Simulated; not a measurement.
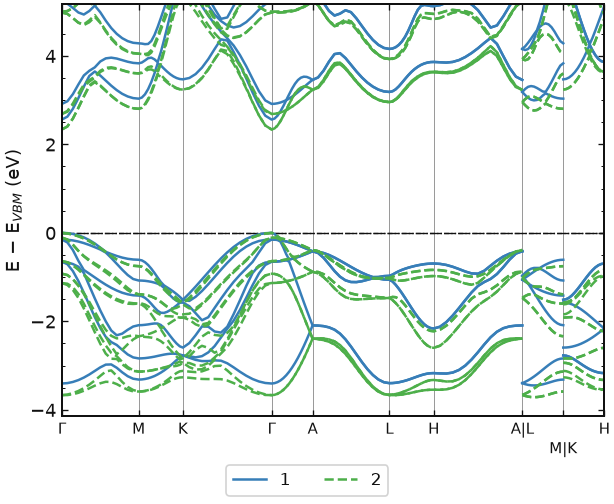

Band structures of wurtzite MgTe, space group P6_3mc, 4 atoms in the cell (a = 4.520 Å, c = 7.330 Å (hexagonal axes)), by two methods on the same cell. Each is counted from its own valence-band top.

Which curve is which? The methods: PBE, PBE+SOC.

Answer. 1 is PBE; 2 is PBE+SOC. PBE gives a gap of 2.56 eV along the path and PBE+SOC gives a gap of 2.34 eV along the path. Spin-orbit coupling splits levels that are degenerate without it.

Settings. PBE: built-in PAW, no spin polarisation, no spin-orbit coupling, 7×7×4 k mesh, 420 eV cutoff, Fermi-Dirac smearing of 0.05 eV. PBE+SOC: built-in PAW, spin-orbit coupling, no magnetisation, 5×5×3 k mesh, 420 eV cutoff, Fermi-Dirac smearing of 0.05 eV.

LDA, GGA and most meta-GGA functionals understate gaps.

Timing: of two timed runs behind this (inputs of 4 atoms), the shorter took 24 s of wall time and the longer 2.8 min, on one thread of Intel Xeon at 2.3 GHz. The hosts were shared, so the times are rough. The program was a development build.
